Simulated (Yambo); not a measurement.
System: SrC₂, space group I4/mmm, 3 atoms in the primitive cell; a = 4.114 Å, c = 6.766 Å (tetragonal axes). Starting point: LDA, PseudoDojo 0.4.1 SR LDA standard, no spin polarisation, no spin-orbit coupling, 4×4×4 k mesh, 1116 eV cutoff, fixed occupations (Yambo). Many-body step: HF with cutoff of exchange and Vxc 82 Ry.

In LDA the smallest gap over these k points is 1.78 eV, with direct gaps of 2.52 eV at X, 3.25 eV at Z and 3.63 eV at P.

What does HF give?

Over the k points that were corrected, the smallest gap goes from 1.78 eV in LDA (Z to X) to 10.24 eV in HF (Z to X), a change of +8.46 eV (+474 %). Counted from the valence top, the lowest empty level moves by +8.46 eV at X, +9.02 eV at Z and +8.99 eV at P; over the 13 points that were corrected the shifts run from +8.46 to +9.28 eV: a spread of 0.82 eV on a mean of 9.01 eV, so one scissor shift doesn't describe this level. Only two empty levels a point were corrected, so a higher one could drop under them. The top filled level also moves against the valence top, by +1.07 eV at Γ.

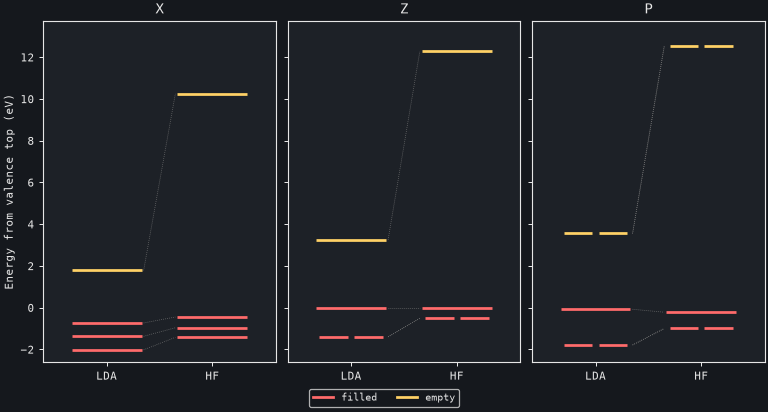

Levels at X, Z and P in LDA and in HF, each set counted from its own valence top. Only the states that were corrected are drawn, so degenerate partners can be missing. In reduced coordinates of the cell that was run, X is (0, 0, 0.5), Z is (0.5, 0.5, −0.5) and P is (0.25, 0.25, 0.25).

```csv
k point,LDA direct gap (eV),HF direct gap (eV)
X,2.52,10.69
Z,3.25,12.28
P,3.63,12.76
```

Hartree-Fock has no screening and overstates gaps by far. The k mesh is coarse (spacing up to 0.54 Å⁻¹), so the values aren't converged.

Cost: the Yambo run behind this (3 atoms in its input) took 17 s of wall time on one thread of Arm Neoverse V1. The host was shared with other jobs, which can slow a run. The ground-state run before it isn't counted.
